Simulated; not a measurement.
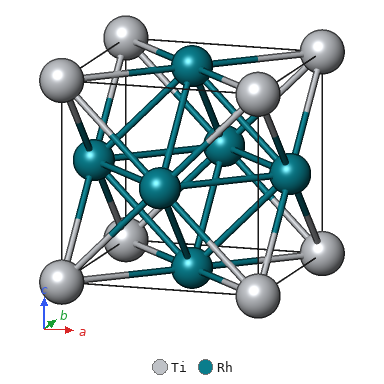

System: TiRh₃, space group Pm-3m (No. 221). The picture shows the conventional cell.

Starting cell:
```
Ti Rh
1.0
     3.79788    0.00000    0.00000
     0.00000    3.79788    0.00000
     0.00000    0.00000    3.79788
Ti Rh
1 3
Direct
  0.00000 0.00000 0.00000
  0.00000 0.50000 0.50000
  0.50000 0.00000 0.50000
  0.50000 0.50000 0.00000
```

Computed with an electronic-structure code: harmonic phonon frequencies at the zone centre with atoms at rest in the given cell, without the long-range term of polar modes, the three translations left out, imaginary frequencies are negative; plane waves with PAW datasets, Γ-centred k mesh. Level: LDA, no spin polarisation.

```json
{"setting": "wave cutoff", "value": "420 eV"}
{"setting": "k mesh", "value": "12×12×12"}
{"setting": "occupations", "value": "Fermi–Dirac"}
{"setting": "smearing width", "value": "0.15 eV"}
{"setting": "volume relative to the relaxed cell", "value": "1.02"}
{"setting": "phonon method", "value": "linear response"}
```

What does the calculation give for the zone-centre optical phonon frequencies (the three acoustic modes are left out)?

No frequency is imaginary, so the structure is stable to these displacements (zone-boundary modes weren't tested here). The highest mode lies at 218.3 cm⁻¹. The optical modes lie at 166.2 (×3), 174.7 (×3), 218.3 (×3) cm⁻¹.

| frequency (cm⁻¹) |
| --- |
| 166.2 |
| 166.2 |
| 166.2 |
| 174.7 |
| 174.7 |
| 174.7 |
| 218.3 |
| 218.3 |
| 218.3 |

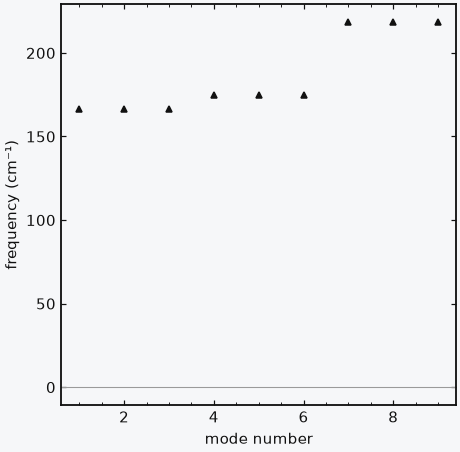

Keep in mind: metal sensitive to the k mesh.

The LDA phonon run behind this took 4.8 min of wall time on one thread of Arm Neoverse V2, with a peak memory of 2.1 GiB. The command was `dft run input.yaml --threads 1 --pin off --max-ram 3072MiB --backend cpu --events-out ev --progress --plain --runs-dir out`. The host was shared with other jobs. The program was a development build.
